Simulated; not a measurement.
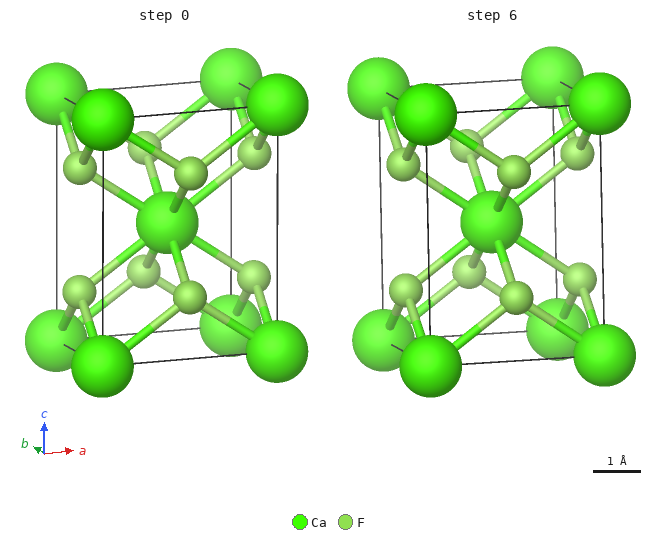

The structure of solid CaF$_{2}$ (set up in P1) before (left) and after (right) a relaxation, at one scale.

A ball-and-stick model of the cell of the calculation, seen slightly off an axis.

Case: cell sheared at random, sigma 0.03, atoms nudged by 0.01 Å; relaxed back.

Method: DFT PBE, scalar-relativistic, plane waves, PAW. Set-up: plane-wave cutoff 420 eV; k-point mesh 6 × 6 × 4; occupations gaussian; smearing width 0.05 eV; no spin polarisation; cell and atoms relaxed; force threshold 0.01 eV/Å; at most 80 steps.

### Describe what moved and what it gained.

An F atom moves most relative to the cell: 0.021 Å roughly along [−1 −3 −1]. By element the largest moves are F 0.021 Å, Ca 0.009 Å. The drawn cell changes as follows: a 3.921 → 3.896 Å (−0.6 %), b 3.955 → 3.898 Å (−1.4 %), c 5.396 → 5.510 Å (+2.1 %), α 90.4° → 90.0°, β 87.5° → 89.9°, γ 88.9° → 90.0°; the volume changes by +0.1 %. Near-neighbour distances that change, for instance: Ca–F 2.325 → 2.385 Å, Ca–F 2.439 → 2.387 Å, Ca–F 2.418 → 2.387 Å, Ca–F 2.361 → 2.386 Å. Bond angles that change, for instance: Ca–F–Ca 106.6° → 109.4°, Ca–F–Ca 111.7° → 109.5°. Within 0.06 Å the space group is C2/m at the start and Fm-3m at the end; at a tighter tolerance small leftover displacements or strains of the cell lower it. After 4 accepted moves (6 points after the start) the energy has fallen by 7.7 meV per atom. Largest force component: 0.13 eV/Å at the start, 0.00016 eV/Å at the end. Pressure: 0.28 GPa at the start and 0.01 GPa at the end. The SCF was repeated twice at an unchanged geometry on a basis and grid sized afresh for the cell, which shifted the energy by 0.6 meV per atom at most. Cost: 27 s on 2 threads of Intel(R) Xeon(R) 6975P-C (Granite Rapids) (shared host), peak memory 0.48 GiB.
